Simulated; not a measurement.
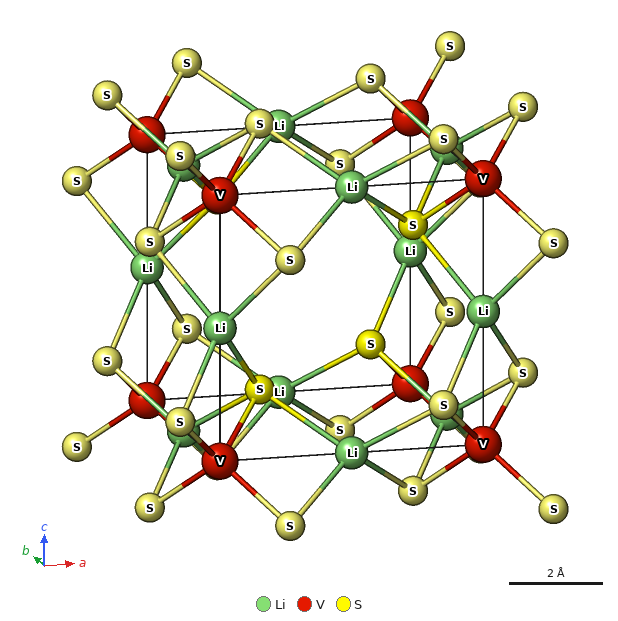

The figure gives a ball-and-stick picture of the atoms, viewed slightly off an axis. Thin lines show the conventional unit cell, with boundary atoms drawn in all their periodic places. Bonded atoms from the next cells complete the picture, in fainter colours.

Li₃VS₄, space group P-43m (No. 215), a = 5.933 Å, b = 5.933 Å, c = 5.933 Å, α = 90.00°, β = 90.00°, γ = 90.00°. The initial geometry was a structure listed in the Materials Project. Earlier steps of the study, as a rule a relaxation of our own, may have changed the cell and positions, so they can lie some per cent off the listed ones. The program was used for an electronic-structure calculation on it.

This one geometry was computed with an electronic-structure code (DFT, plane waves, PAW) at four levels of theory: r2SCAN, PBE, HSE06 and PBE0. It was relaxed beforehand with r2SCAN.

Question: How does the band gap change with the level of theory?

Answer: PBE: a gap of 1.93 eV, indirect; r2SCAN: a gap of 2.18 eV, indirect; HSE06: a gap of 3.00 eV, indirect; PBE0: a gap of 3.74 eV, indirect.

Question: Collect the results in a table.

Answer:
| level | cutoff (eV) | k-mesh of the run's cell | gap (eV) | pressure (GPa) |
| --- | --- | --- | --- | --- |
| r2SCAN | 500 | 4×4×4 | 2.18 | 0.0 |
| PBE | 420 | 4×4×4 | 1.93 | 0.7 |
| HSE06 | 420 | 4×4×4 | 3.00 | -0.6 |
| PBE0 | 420 | 4×4×4 | 3.74 | -0.6 |

Gaps are taken on the k-mesh, the band path or extra points of each run.

Wall times with 8 atoms in the input: r2SCAN single point, 2.7 s; PBE band structure, 2.7 s; HSE06 single point, 59 s; PBE0 single point, 61 s. They ran on 4 threads of Intel Xeon 6975P-C (Granite Rapids). Launch command: `dft run input.yaml --threads 4 --pin off --max-ram 5529MiB --backend cpu --events-out ev --progress --plain --runs-dir out`. Each time covers all that its run computed. The hosts were shared, so the times are rough. The program was a development build.
